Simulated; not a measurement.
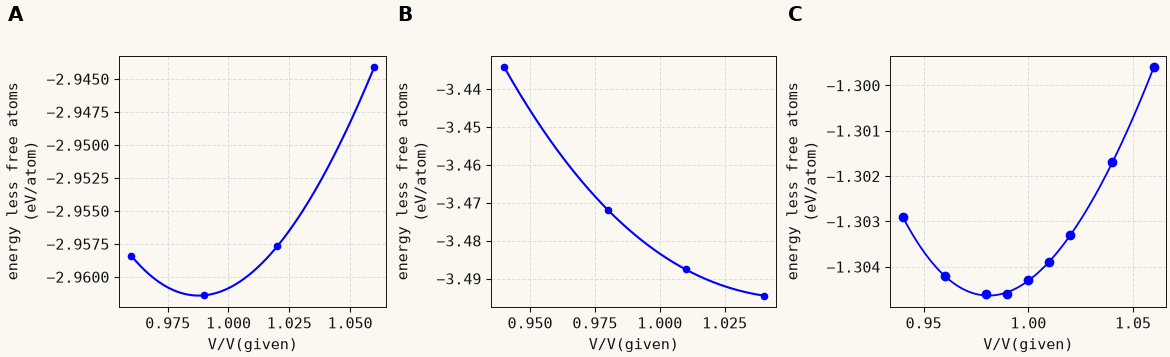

Each panel shows the energy less free atoms against V/V(given) for one of these solids: Mg₂Si, Fm-3m (No. 225), 21.7 Å³/atom; Na, P6_3/mmc (No. 194), 37.8 Å³/atom; Se, P3_121 (No. 152), 27.3 Å³/atom.

How it was computed, with an electronic-structure code: periodic Kohn-Sham DFT of a crystal at fixed atoms, scaled to the stated factor times the given cell; pressure positive in compression, energy less spherical unpolarised free atoms. Level: PBE.

Match the panels to the solids.

Answer. A is Mg₂Si (energy less free atoms from −2.9614 eV/atom to −2.9441 eV/atom); B is Se (energy less free atoms from −3.4945 eV/atom to −3.4342 eV/atom); C is Na (energy less free atoms from −1.3046 eV/atom to −1.2996 eV/atom, V0 37.1 Å³/atom, B0 7.87 GPa).

For Mg₂Si, limits of the calculation: small gap, it may come from the mesh.

For Na, limits of the calculation: the atomic fractions, and in a volume scan the shape, are frozen while scaling, which makes layered, chain and framework solids too stiff.

For Se, limits of the calculation: the volumes run don't bracket the minimum of the energy, so any equilibrium value is extrapolated; the atomic fractions, and in a volume scan the shape, are frozen while scaling, which makes layered, chain and framework solids too stiff.

Cost: 17 timed runs behind this (inputs of 2 to 3 atoms) took 3.3 to 25 s of wall time each (median 4 s), on one thread of AMD EPYC 9R45 (Zen 5) or Intel Xeon 6975P-C (Granite Rapids). Launch command of the longest: `dft run input.yaml --threads 1 --pin off --max-ram 4096MiB --backend cpu --events-out ev --progress --plain --runs-dir out`. The hosts were shared with other jobs. The program was a development build.
